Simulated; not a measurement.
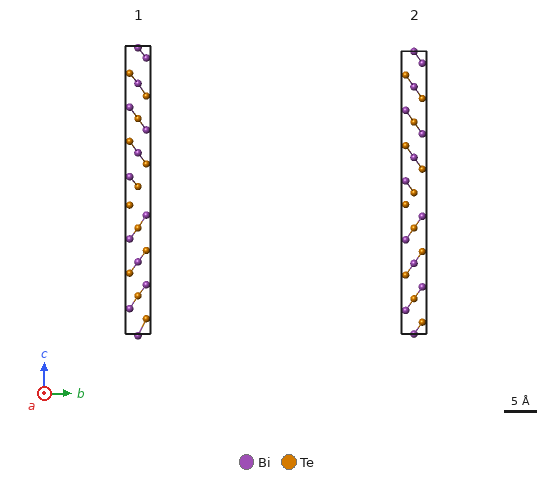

Two geometries of an interface cell of composition BiTe, drawn at one scale. One is the start of a relaxation, the other its converged end. The picture is a ball-and-stick view of the cell of the calculation (origin shifted), seen along the a axis.

Method: DFT PBE, scalar-relativistic, plane waves, PAW. (plane-wave cutoff 420 eV; k-point mesh 12 × 12 × 1; occupations gaussian; smearing width 0.1 eV; no spin polarisation; cell relaxed at fixed a, b, alpha, beta, gamma; force threshold 0.02 eV/Å; at most 60 steps)

Which of the two is the end point?

Structure 1 is the relaxed one. Case: symmetric tilt boundary Sigma 3 (1 1 1), mirror on a plane, shift [0, 0], species swapped. After 5 accepted moves (6 points after the start) the energy has fallen by 1.048 eV per cell of the calculation. Largest force component: 1.5 eV/Å at the start, 0.0095 eV/Å at the end. Pressure: 0.15 GPa at the start and 0.65 GPa at the end. At 1 point the geometry stayed and the basis and grid were re-selected for the new cell (energy shift of 2.7 meV per cell of the calculation at most each time). The atom that moves furthest relative to the cell is a Te atom (0.54 Å along +c). Largest moves by element: Te 0.54 Å, Bi 0.28 Å. The drawn cell changes as follows: a = b unchanged at 4.598 Å, c 45.050 → 45.919 Å (+1.9 %); the volume changes by +1.9 %. Some distances before and after: Te–Te 3.251 → 3.976 Å, Bi–Te 3.251 → 3.799 Å, Bi–Te 3.251 → 3.604 Å, Bi–Te 3.251 → 3.091 Å. Bond angles that change, for instance: Te–Bi–Te 180.0° → 173.4°, Te–Bi–Te 180.0° → 173.8°, Bi–Te–Bi 90.0° → 96.1°.

Run time: a run of the PBE cell relaxation behind this (24 atoms in its input) took 24 min (wall time) on 2 threads of Intel Xeon Platinum 8488C (Sapphire Rapids), with a peak memory of 3.7 GiB. Command: `dft run input.yaml --threads 2 --pin off --max-ram 5120MiB --backend cpu --events-out ev --progress --plain --runs-dir out`. The host was shared with other jobs. The program was a development build.
